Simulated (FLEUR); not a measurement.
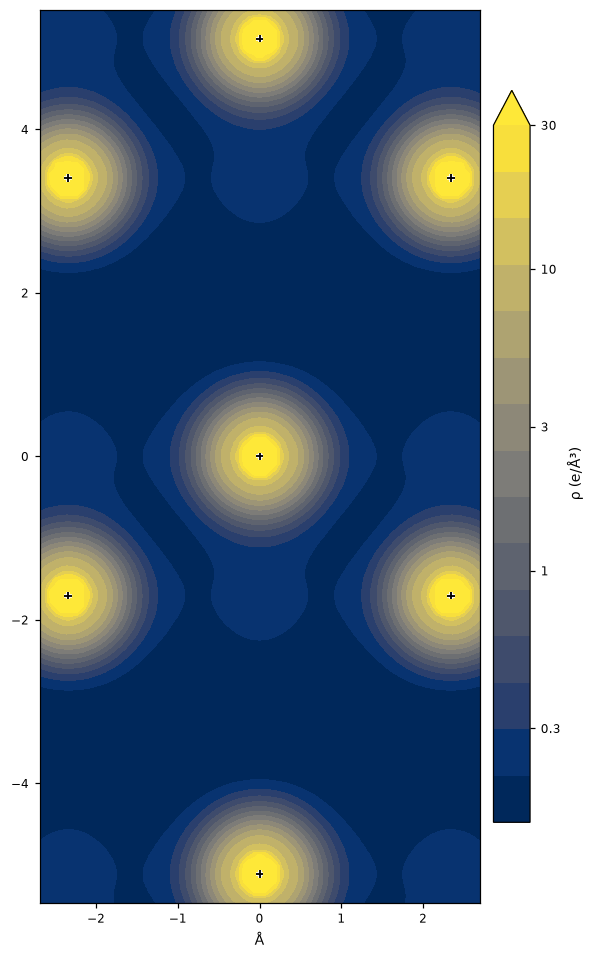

The electron density on a plane through atoms (crosses mark nuclei in the plane).

These are results of Kohn-Sham DFT of a periodic cell, PBEsol, all-electron (FLEUR), not measurements.

Candidates:
A. Ni, a = 4.20 Å, b = 2.46 Å, c = 2.49 Å, α = 90.36°, β = 125.61°, γ = 89.96°. Space group P-1; a structure from a database of computed crystals, not necessarily the ambient phase; changed on purpose from its base cell (cell strained at random at fixed volume); spin-polarised.
B. Ti, a = 2.95 Å, b = 2.95 Å, c = 4.68 Å, α = 90.00°, β = 90.00°, γ = 120.00°. Space group P6₃/mmc.
C. AlAs, a = 5.66 Å, b = 5.66 Å, c = 5.66 Å, α = 90.00°, β = 90.00°, γ = 90.00°. Space group F-43m.

Which candidate gave the map?

Answer. Candidate B: Ti on the (110) plane of the conventional cell, which holds Ti. Ti–Ti (2.89 Å): ρ is about 0.19 e/Å³ halfway.

Wall times: PBEsol band structure (2 atoms), 4.1 min; PBEsol single point (2 runs), 71 s to 26 min each. They ran on one thread of various Intel Xeon processors. This isn't a like-for-like benchmark. The hosts were shared with other jobs.
